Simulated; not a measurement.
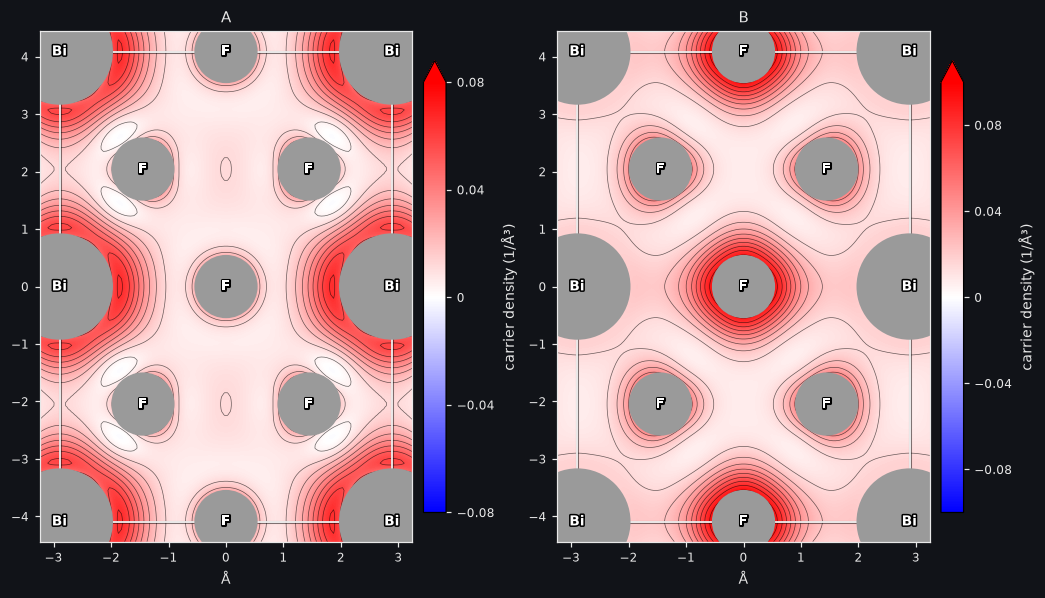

BiF3, doped once with holes and once with electrons (0.2 e in the calculation's cell of 4 atoms, uniform background, atoms fixed). Each panel shows the carrier's density (positive where it sits) on the (101) plane of the conventional cell; grey discs cover the cores. Cores are masked to 0.9 Å (Bi) and 0.6 Å (F).

Space group Fm-3m.

Level of theory: DFT PBE, scalar-relativistic, plane waves, PAW.

**Tell the hole from the electron.**

A is the electron: outside the cores it is densest 1.1 Å from a bismuth nucleus; it divides as Bi about 55 % and F about 45 %. B is the hole: outside the cores it is densest at the edge of the masked core of F; it divides as F about 75 % and Bi about 25 %. Shares are sums over atomic cells sized by the Bader volumes, which fill 35 % (Bi) and 65 % (F) of the cell, so only an excess over these marks a preference; they are shares of the net change, screening included, and the band-edge orbitals themselves can be more concentrated.

Run times: 30 s (electron) and 31 s (hole), on 1 thread of Arm Neoverse N1 (shared host).
